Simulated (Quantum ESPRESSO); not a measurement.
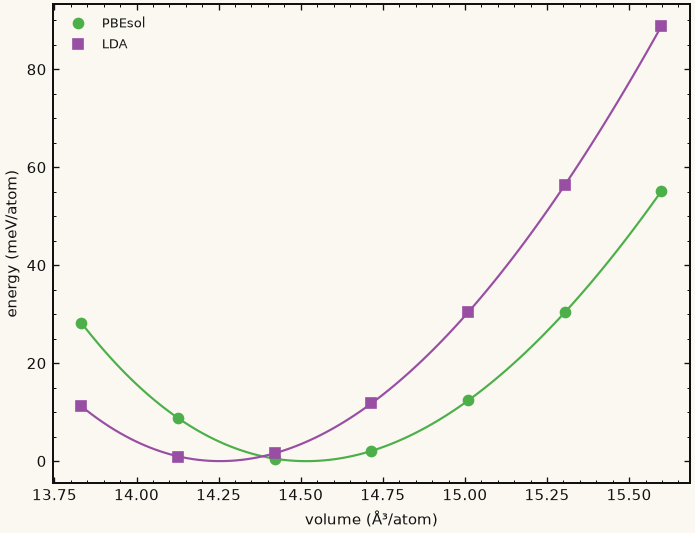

Calculation (Quantum ESPRESSO 7.5): plane-wave DFT, no spin polarisation; energies at scaled volumes of the given cell, shape and fractions fixed, counted from the fit's minimum, third-order Birch-Murnaghan fit. All runs: no spin polarisation.

- k mesh: 7×7×7
- occupations: Fermi–Dirac
- smearing width: 0.05 eV
- wave cutoff: 612.3 eV
- density cutoff: 4898 eV

Caption: Energy against volume, with one curve for each functional, for AlPt₃ (space group Pm-3m).

Settings that differ: PBEsol: potentials GBRV-1.5-PBEsol; LDA: potentials GBRV-1.5-LDA.

The fitted equilibrium volumes, smallest first, are LDA 14.254, PBEsol 14.517 Å³/atom. The fitted bulk moduli, smallest first, are PBEsol 253.8, LDA 270.2 GPa.

Limits of the calculation: spin-orbit coupling left out, heavy elements.

Time and hardware: 16 timed runs behind this (inputs of 4 atoms) took 10 to 90 s of wall time each (median 13 s), on 2 MPI ranks of Intel Xeon Platinum 8375C (Ice Lake). The hosts were shared, so the times are rough.
